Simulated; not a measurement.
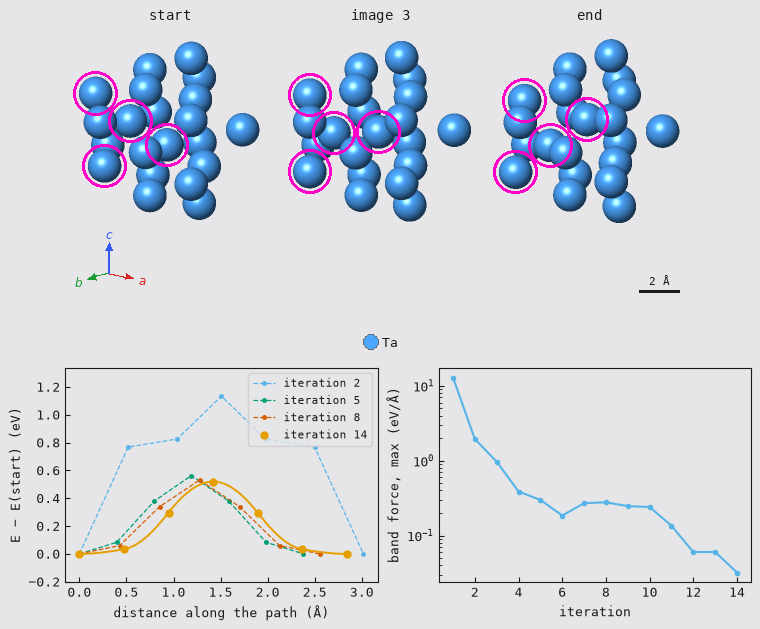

NEB run on a defect cell of composition Ta (17 atoms in the cell). Images are numbered from 0 (start) to 6 (end). The plot follows the band through its iterations. Style: spheres-only. Shown: the atoms within 4.3 Å of the middle of the path, from a free direction. The atoms that move most are ringed.

These are results of DFT PBE, scalar-relativistic, plane waves, PAW, not measurements. Run with plane-wave cutoff 420 eV; k-point mesh 4 × 4 × 4; Gaussian smearing 0.1 eV; 5 movable images; climbing image.

Question: Judge this run.

Answer: The run is converged, with reservations. The band converged in 14 iterations. The largest component of the band force went from 13 to 0.032 eV/Å. The climbing image converged on the top of the path. Its curvatures weren't checked. The first iteration put the highest image at 3.38 eV. The two ends have the same energy, and the highest point, image 3, lies 0.52 eV above the start.

Limits of the set-up: the periodic images lie only 6.6 Å apart, so the values are limited by the cell's size.

Cost: 27 min on 4 threads of Intel(R) Xeon(R) 6975P-C (Granite Rapids) (shared host), peak memory 4.8 GiB.
